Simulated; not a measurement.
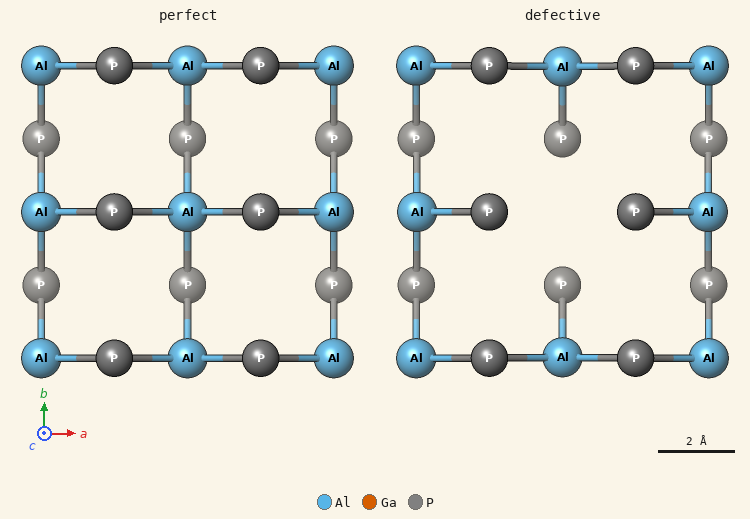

Left: perfect AlGaP₂. Right: the same region with one point defect, after relaxing the atoms in a supercell of 32 sites. The picture is a ball-and-stick view of the atoms within 6.0 Å of one point, in a slice 5.0 Å thick across the line of sight, seen along the c axis.

The calculation used an electronic-structure code, DFT PBE, scalar-relativistic, plane waves, PAW. Set-up: plane-wave cutoff 420 eV; k-point mesh 2 × 2 × 2; occupations gaussian; smearing width 0.01 eV; mesh shifted by (0.5, 0.5, 0.5); collinear spin. The cell is small and the k-mesh coarse, so the numbers are rough. A uniform background neutralises the charged cell. The axes drawn are those of the host's conventional cell.

Which defect is it?

An aluminium atom is taken out (a vacancy).

The charge state of the cell is +1.

What does the relaxation do around it?

Around the empty Al site the host had 4 P at 2.38 Å; after relaxation the nearest atoms are 4 P at 2.39 Å. Of the host's atoms, an aluminium atom moves furthest from its site, by 0.03 Å.

Wall times, where recorded: PBE single point (32 atoms), 7.1 s on 4 threads of Arm Neoverse V2; PBE relaxation (31 atoms), 2.3 min on 4 threads of Arm Neoverse V1. Each time covers all that its run computed. The machines were shared, and the program was a development build.
